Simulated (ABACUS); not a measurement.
**Geometry relaxation of Nb (part 1 of 2)**

- system: Nb (Im-3m, 1 atom in the cell)
- method: Kohn-Sham DFT of a periodic cell, PBE, SG15 ONCV 1.2 PBE, no spin polarisation (ABACUS 3.10.1)

The structure derives from an entry of the Crystallography Open Database.

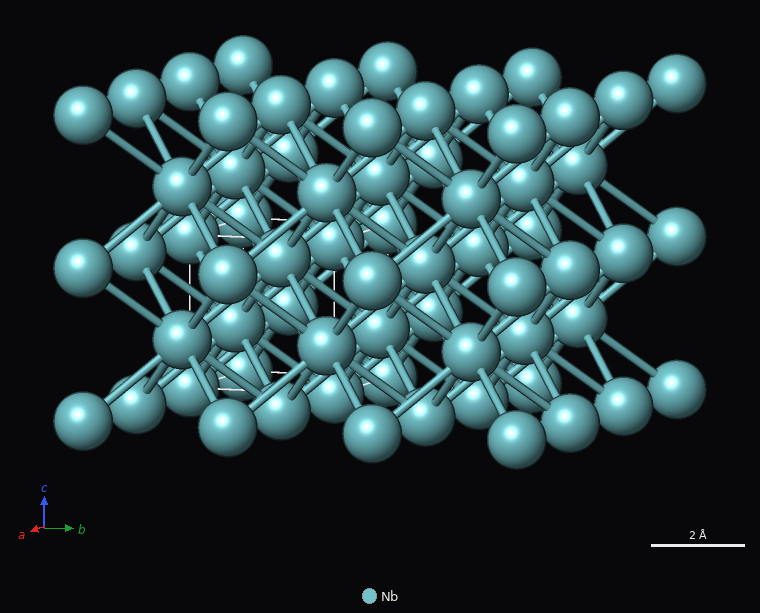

Fig. 1: The structure as given in the input (ball-and-stick view of the cell 2 times as large as that of the calculation, set on its symmetry axes, repeated 3 × 3 × 2, seen slightly off an axis).

### Key numbers

- outcome: converged
- space group (tolerance 0.01 Å): Im-3m (229)
- electrons treated: 13
- free energy: −1552.8817 eV
- Fermi energy: 17.736 eV
- gap on the k-point mesh: none (metallic)
- pressure: −0.01 GPa
- final volume: 18.25 Å³
- largest force (length of the vector) at the end: under 0.001 eV/Å
- final cell: a = 2.873 Å, b = 2.873 Å, c = 2.873 Å, α = 109.47°, β = 109.47°, γ = 109.47°
- hardware: 4 threads of Intel Xeon (Sapphire Rapids), 16 GiB of memory available, shared host

Points of doubt noted for this run: home made orbitals.

### Input file
```python
"""Relaxation by an ASE optimiser with ABACUS as a small file-based calculator."""
import re
import subprocess
import spglib
from ase import Atoms
import numpy as np
from ase.calculators.calculator import Calculator, all_changes
from ase.filters import FrechetCellFilter
from ase.io import read
from ase.optimize import BFGSLineSearch
from ase.stress import full_3x3_to_voigt_6_stress
from ase.units import Bohr, GPa

atoms = read("Nb.cif")
cell, frac, numbers = spglib.standardize_cell((atoms.cell[:], atoms.get_scaled_positions(), atoms.numbers), to_primitive=True, symprec=1e-4)
atoms = Atoms(numbers=numbers, cell=cell, scaled_positions=frac, pbc=True)  # the primitive cell
atoms = atoms[(-atoms.numbers).argsort(kind="stable")]  # ABACUS lists atoms element by element
pseudo = {'Nb': 'Nb_ONCV_PBE-1.2.upf'}
orbital = {'Nb': 'Nb_confined-atom_7au_3s2p2d1f.orb'}
magmoms = None
kmesh = [10, 10, 10]
params = {
    'suffix': 'Nb',
    'calculation': 'scf',
    'basis_type': 'lcao',
    'pseudo_dir': './',
    'orbital_dir': './',
    'symmetry': 1,
    'dft_functional': 'pbe',
    'ecutwfc': 100,
    'pseudo_rcut': 10,
    'nspin': 1,
    'nbands': 11,
    'ks_solver': 'genelpa',
    'smearing_method': 'fd',
    'smearing_sigma': 0.00367493,
    'scf_thr': 1e-07,
    'scf_nmax': 100,
    'mixing_type': 'broyden',
    'mixing_beta': 0.7,
    'cal_force': 1,
    'cal_stress': 1,
    'out_mul': 1,
}


def write_input(atoms):
    symbols = atoms.get_chemical_symbols()
    elements = list(dict.fromkeys(symbols))
    lines = ["ATOMIC_SPECIES"] + [f"{e} {atoms.get_masses()[symbols.index(e)]:.4f} {pseudo[e]}" for e in elements]
    if orbital:
        lines += ["", "NUMERICAL_ORBITAL"] + [orbital[e] for e in elements]
    lines += ["", "LATTICE_CONSTANT", f"{1 / Bohr:.10f}", "", "LATTICE_VECTORS"]
    lines += [" ".join(f"{x:.10f}" for x in v) for v in atoms.cell]
    lines += ["", "ATOMIC_POSITIONS", "Direct"]
    for e in elements:
        lines += ["", e, "0.0", str(symbols.count(e))]
        for i, p in enumerate(atoms.get_scaled_positions(wrap=False)):
            if symbols[i] == e:
                mag = "" if magmoms is None else " mag " + " ".join(str(x) for x in (magmoms[i] if isinstance(magmoms[i], list) else [magmoms[i]]))
                lines.append(" ".join(f"{x:.10f}" for x in p) + " 1 1 1" + mag)
    open("STRU", "w").write("\n".join(lines) + "\n")
    open("KPT", "w").write("K_POINTS\n0\nGamma\n%d %d %d 0 0 0\n" % tuple(kmesh))
    open("INPUT", "w").write("INPUT_PARAMETERS\n" + "".join(f"{k:<20s}{v}\n" for k, v in params.items()))


class Abacus(Calculator):
    implemented_properties = ["energy", "free_energy", "forces", "stress"]

    def calculate(self, atoms=None, properties=("energy",), system_changes=all_changes):
        super().calculate(atoms, properties, system_changes)
        write_input(self.atoms)
        subprocess.run(['mpirun', '-np', '4', 'abacus'], check=True)
        log = open("OUT.Nb/running_scf.log").read()
        if "charge density convergence is achieved" not in log:
            raise RuntimeError("SCF not converged")
        rows = lambda title, n: np.array([l.split()[-3:] for l in log.split(title)[-1].split("\n")[2:2 + n]], float)
        energy = float(re.findall(r"FINAL_ETOT_IS (\S+)", log)[-1])
        stress = -rows("TOTAL-STRESS", 3) / 10 * GPa  # ABACUS prints kbar, compression positive
        self.results = dict(energy=energy, free_energy=energy, forces=rows("TOTAL-FORCE", len(self.atoms)), stress=full_3x3_to_voigt_6_stress(stress))


atoms.calc = Abacus()
opt = BFGSLineSearch(FrechetCellFilter(atoms), logfile="opt.log", trajectory="relax.traj")
print("optimiser converged:", opt.run(fmax=0.01, steps=60))
```

### File Nb.cif
```
data_Nb
_cell_length_a 3.32790000
_cell_length_b 3.32790000
_cell_length_c 3.32790000
_cell_angle_alpha 90.00000000
_cell_angle_beta 90.00000000
_cell_angle_gamma 90.00000000
_space_group_name_H-M_alt 'Im-3m'
_space_group_name_Hall '-I 4 2 3'
_space_group_IT_number 229
loop_
_space_group_symop_operation_xyz
'x,y,z'
'-x,-y,-z'
'-y,x,z'
'y,-x,-z'
'-x,-y,z'
'x,y,-z'
'y,-x,z'
'-y,x,-z'
'x,-y,-z'
'-x,y,z'
'-y,-x,-z'
'y,x,z'
'-x,y,-z'
'x,-y,z'
'y,x,-z'
'-y,-x,z'
'z,x,y'
'-z,-x,-y'
'z,-y,x'
'-z,y,-x'
'z,-x,-y'
'-z,x,y'
'z,y,-x'
'-z,-y,x'
'-z,x,-y'
'z,-x,y'
'-z,-y,-x'
'z,y,x'
'-z,-x,y'
'z,x,-y'
'-z,y,x'
'z,-y,-x'
'y,z,x'
'-y,-z,-x'
'x,z,-y'
'-x,-z,y'
'-y,z,-x'
'y,-z,x'
'-x,z,y'
'x,-z,-y'
'-y,-z,x'
'y,z,-x'
'-x,-z,-y'
'x,z,y'
'y,-z,-x'
'-y,z,x'
'x,-z,y'
'-x,z,-y'
'x+1/2,y+1/2,z+1/2'
'-x+1/2,-y+1/2,-z+1/2'
'-y+1/2,x+1/2,z+1/2'
'y+1/2,-x+1/2,-z+1/2'
'-x+1/2,-y+1/2,z+1/2'
'x+1/2,y+1/2,-z+1/2'
'y+1/2,-x+1/2,z+1/2'
'-y+1/2,x+1/2,-z+1/2'
'x+1/2,-y+1/2,-z+1/2'
'-x+1/2,y+1/2,z+1/2'
'-y+1/2,-x+1/2,-z+1/2'
'y+1/2,x+1/2,z+1/2'
'-x+1/2,y+1/2,-z+1/2'
'x+1/2,-y+1/2,z+1/2'
'y+1/2,x+1/2,-z+1/2'
'-y+1/2,-x+1/2,z+1/2'
'z+1/2,x+1/2,y+1/2'
'-z+1/2,-x+1/2,-y+1/2'
'z+1/2,-y+1/2,x+1/2'
'-z+1/2,y+1/2,-x+1/2'
'z+1/2,-x+1/2,-y+1/2'
'-z+1/2,x+1/2,y+1/2'
'z+1/2,y+1/2,-x+1/2'
'-z+1/2,-y+1/2,x+1/2'
'-z+1/2,x+1/2,-y+1/2'
'z+1/2,-x+1/2,y+1/2'
'-z+1/2,-y+1/2,-x+1/2'
'z+1/2,y+1/2,x+1/2'
'-z+1/2,-x+1/2,y+1/2'
'z+1/2,x+1/2,-y+1/2'
'-z+1/2,y+1/2,x+1/2'
'z+1/2,-y+1/2,-x+1/2'
'y+1/2,z+1/2,x+1/2'
'-y+1/2,-z+1/2,-x+1/2'
'x+1/2,z+1/2,-y+1/2'
'-x+1/2,-z+1/2,y+1/2'
'-y+1/2,z+1/2,-x+1/2'
'y+1/2,-z+1/2,x+1/2'
'-x+1/2,z+1/2,y+1/2'
'x+1/2,-z+1/2,-y+1/2'
'-y+1/2,-z+1/2,x+1/2'
'y+1/2,z+1/2,-x+1/2'
'-x+1/2,-z+1/2,-y+1/2'
'x+1/2,z+1/2,y+1/2'
'y+1/2,-z+1/2,-x+1/2'
'-y+1/2,z+1/2,x+1/2'
'x+1/2,-z+1/2,y+1/2'
'-x+1/2,z+1/2,-y+1/2'
loop_
_atom_site_label
_atom_site_type_symbol
_atom_site_symmetry_multiplicity
_atom_site_Wyckoff_symbol
_atom_site_fract_x
_atom_site_fract_y
_atom_site_fract_z
_atom_site_occupancy
Nb1 Nb 2 a 0.0000000000 0.0000000000 0.0000000000 1
```

### File INPUT
```
INPUT_PARAMETERS
suffix              Nb
calculation         scf
basis_type          lcao
pseudo_dir          ./
orbital_dir         ./
symmetry            1
dft_functional      pbe
ecutwfc             100
pseudo_rcut         10
nspin               1
nbands              11
ks_solver           genelpa
smearing_method     fd
smearing_sigma      0.00367493
scf_thr             1e-07
scf_nmax            100
mixing_type         broyden
mixing_beta         0.7
cal_force           1
cal_stress          1
out_mul             1
```

### File STRU
```
ATOMIC_SPECIES
Nb 92.9064 Nb_ONCV_PBE-1.2.upf

NUMERICAL_ORBITAL
Nb_confined-atom_7au_3s2p2d1f.orb

LATTICE_CONSTANT
1.8897261258

LATTICE_VECTORS
-1.6585849048 1.6585849048 1.6585849048
1.6585849048 -1.6585849048 1.6585849048
1.6585849048 1.6585849048 -1.6585849048

ATOMIC_POSITIONS
Direct

Nb
0.0
1
-0.0000000000 0.0000000000 0.0000000000 1 1 1
```

### File KPT
```
K_POINTS
0
Gamma
10 10 10 0 0 0
```

Command:
```bash
OMP_NUM_THREADS=1 python run_abacus.py > log
```

### What the program printed
```
ABACUS v3.10.1

               Atomic-orbital Based Ab-initio Computation at UStc

 ------------------------------------------------------------------------------------

 READING GENERAL INFORMATION
                           global_out_dir = OUT.Nb/
                           global_in_card = INPUT
                               pseudo_dir = ./
                              orbital_dir = ./
                                    DSIZE = 4
                                    GSIZE = 1

 READING UNITCELL INFORMATION
                                    ntype = 1
                  lattice constant (Bohr) = 1.88973
              lattice constant (Angstrom) = 1

 READING ATOM TYPE 1
                               atom label = Nb
                      L=0, number of zeta = 3
                      L=1, number of zeta = 2
                      L=2, number of zeta = 2
                      L=3, number of zeta = 1
             number of atom for this type = 1

                        TOTAL ATOM NUMBER = 1
DIRECT COORDINATES
    atom                   x                   y                   z     mag                  vx                  vy                  vz
taud_Nb1            0.0000000000        0.0000000000        0.0000000000  0.0000        0.0000000000        0.0000000000        0.0000000000

                          Volume (Bohr^3) = 123.16
                             Volume (A^3) = 18.2504

 Lattice vectors: (Cartesian coordinate: in unit of a_0)
             -1.65858            +1.65858            +1.65858
             +1.65858            -1.65858            +1.65858
             +1.65858            +1.65858            -1.65858
 Reciprocal vectors: (Cartesian coordinate: in unit of 2 pi/a_0)
                   +0           +0.301462           +0.301462
            +0.301462                  +0           +0.301462
            +0.301462           +0.301462                  +0
 The esolver type has been set to : ksdft_lcao

                PAO radial cut off (Bohr) = 10

 Read in pseudopotential file is Nb_ONCV_PBE-1.2.upf
                     pseudopotential type = NC
          exchange-correlation functional = PBE
                 nonlocal core correction = 0
                        valence electrons = 13
                                     lmax = 2
                           number of zeta = 0
                     number of projectors = 6
                           L of projector = 0
                           L of projector = 0
                           L of projector = 1
                           L of projector = 1
                           L of projector = 2
                           L of projector = 2
     initial pseudo atomic orbital number = 0

 SETUP THE ELECTRONS NUMBER
            electron number of element Nb = 13
      total electron number of element Nb = 13
            AUTOSET number of electrons:  = 13
                           occupied bands = 7
                                   NLOCAL = 26
                                   NBANDS = 11
                                   NBANDS = 11
                                   NLOCAL = 26

%%%%%%%%%%%%%%%%%%%%%%%%%%%%%%%%%%%%%%%%%%%%%%%%%%%%%%%%%%%%%%%%%%%%%%%%%%%%%%%%%%%%%%%%%%%%%%%%%%%%%%%%%%
 Warning: the number of valence electrons in pseudopotential > 5 for Nb: [Kr] 4d4 5s1
 Pseudopotentials with additional electrons can yield (more) accurate outcomes, but may be less efficient.
 If you're confident that your chosen pseudopotential is appropriate, you can safely ignore this warning.
%%%%%%%%%%%%%%%%%%%%%%%%%%%%%%%%%%%%%%%%%%%%%%%%%%%%%%%%%%%%%%%%%%%%%%%%%%%%%%%%%%%%%%%%%%%%%%%%%%%%%%%%%%

 SETUP THE PLANE WAVE BASIS
 energy cutoff for charge/potential (unit:Ry) = 400
            fft grid for charge/potential = [ 36, 36, 36 ]
                        fft grid division = [ 3, 3, 3 ]
        big fft grid for charge/potential = [ 12, 12, 12 ]
                                     nbxx = 432
                                     nrxx = 11664

 SETUP PLANE WAVES FOR CHARGE/POTENTIAL
                    number of plane waves = 16727
                         number of sticks = 887

 PARALLEL PW FOR CHARGE/POTENTIAL
     PROC   COLUMNS(POT)             PW
        1            222           4183
        2            222           4182
        3            221           4180
        4            222           4182
 --------------- sum -------------------
        4            887          16727
                            number of |g| = 182
                                  max |g| = 36.1699
                                  min |g| = 0.181758

----------- Double Check Mixing Parameters Begin ------------
mixing_type: broyden
mixing_beta: 0.7
mixing_gg0: 1
mixing_gg0_min: 0.1
mixing_ndim: 8
----------- Double Check Mixing Parameters End ------------

 LATTICE VECTORS: (CARTESIAN COORDINATE: IN UNIT OF A0)
             -1.65858            +1.65858            +1.65858
             +1.65858            -1.65858            +1.65858
             +1.65858            +1.65858            -1.65858
                       right hand lattice = 1
                                   NORM_A = 2.87275
                                   NORM_B = 2.87275
                                   NORM_C = 2.87275
                           ALPHA (DEGREE) = 109.471
                           BETA  (DEGREE) = 109.471
                           GAMMA (DEGREE) = 109.471

 The lattice vectors have been changed (STRU_SIMPLE.cif)

(for optimal symmetric configuration:)
                             BRAVAIS TYPE = 2
                     BRAVAIS LATTICE NAME = 02. Cubic I (body-centered)
                                    ibrav = 2
                                    IBRAV = 2
                                  BRAVAIS = BODY CENTERED CUBIC
                       LATTICE CONSTANT A = 3.31717
Original cell was already a primitive cell.
                        ROTATION MATRICES = 48
              PURE POINT GROUP OPERATIONS = 48
                   SPACE GROUP OPERATIONS = 48
                              POINT GROUP = O_h
               POINT GROUP IN SPACE GROUP = O_h

 SETUP K-POINTS
                                    nspin = 1
                   Input type of k points = Monkhorst-Pack(Gamma)
                                   nkstot = 1000
                       right hand lattice = 1
(for reciprocal lattice: )
                             BRAVAIS TYPE = 3
                     BRAVAIS LATTICE NAME = 03. Cubic F (face-centered)
                                    ibrav = 3
                       right hand lattice = 1
(for k-lattice: )
                             BRAVAIS TYPE = 3
                     BRAVAIS LATTICE NAME = 03. Cubic F (face-centered)
                                    ibrav = 3
                       right hand lattice = 1
                        ROTATION MATRICES = 48
                               nkstot_ibz = 47
K-POINTS REDUCTION ACCORDING TO SYMMETRY
     IBZ    DIRECT_X    DIRECT_Y    DIRECT_Z  WEIGHT  ibz2bz
       1  0.00000000  0.00000000  0.00000000  0.0010       0
       2 -0.10000000  0.10000000  0.00000000  0.0120       1
       3 -0.20000000  0.20000000  0.00000000  0.0120       2
       4 -0.30000000  0.30000000  0.00000000  0.0120       3
       5 -0.40000000  0.40000000  0.00000000  0.0120       4
       6  0.50000000  0.50000000  0.00000000  0.0060       5
       7  0.10000000  0.10000000 -0.20000000  0.0240      11
       8 -0.10000000 -0.20000000  0.30000000  0.0480      12
       9 -0.40000000  0.30000000  0.10000000  0.0480      13
      10  0.50000000  0.40000000  0.10000000  0.0480      14
      11 -0.20000000 -0.20000000  0.40000000  0.0240      22
      12  0.50000000  0.30000000  0.20000000  0.0480      23
      13  0.40000000  0.40000000  0.20000000  0.0240      24
      14  0.40000000  0.30000000  0.30000000  0.0240      33
      15 -0.10000000 -0.10000000  0.30000000  0.0080     111
      16 -0.10000000 -0.20000000  0.40000000  0.0240     112
      17  0.50000000  0.30000000  0.10000000  0.0240     113
      18  0.40000000  0.40000000  0.10000000  0.0120     114
      19 -0.10000000  0.10000000  0.10000000  0.0060     119
      20  0.50000000  0.20000000  0.20000000  0.0240     122
      21  0.40000000  0.30000000  0.20000000  0.0480     123
      22 -0.20000000  0.20000000  0.10000000  0.0240     128
      23  0.30000000  0.30000000  0.30000000  0.0080     133
      24 -0.30000000  0.30000000  0.10000000  0.0240     137
      25 -0.30000000  0.20000000  0.20000000  0.0240     138
      26 -0.40000000  0.40000000  0.10000000  0.0240     146
      27 -0.40000000  0.30000000  0.20000000  0.0480     147
      28  0.50000000  0.50000000  0.10000000  0.0120     155
      29  0.50000000  0.40000000  0.20000000  0.0480     156
      30  0.50000000  0.30000000  0.30000000  0.0240     157
[... 17 further k points ...]
```
